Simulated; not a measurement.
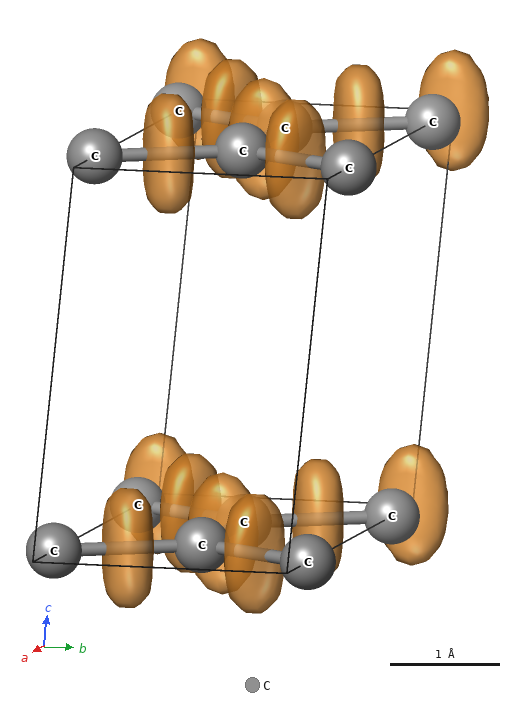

Figure 1: C. Isosurface of the electron localisation function at 0.85 (orange), seen slightly off an axis. Core shells and regions of very low density are left out. Sticks mark near contacts.

Space group C2/m; a cell that goes back to a database of computed crystals (as listed there, or changed since), not necessarily the ambient phase; computed pressure about 6 GPa in this cell.

Theory: Kohn-Sham DFT of a periodic cell, r2SCAN, built-in PAW.

In a PAW calculation such maps are meaningful between the atoms, not at the nuclei.

**Where are the electrons localised?**

The ELF exceeds this value in six regions between bonded C–C atoms (shared pairs), counted in one cell of 4 atoms. Any copies at cell faces, edges or corners count once. Along the contacts the grid gives the following. C–C (1.41 Å): the ELF peaks at about 0.95 between the atoms: a covalent bond.

Time and hardware: the r2SCAN single point behind this (2 atoms in its input) took 5.5 s on 2 threads of AMD EPYC 7R43 (Zen 3), with a peak memory of 0.44 GiB. The host was shared, and the program was a development build.
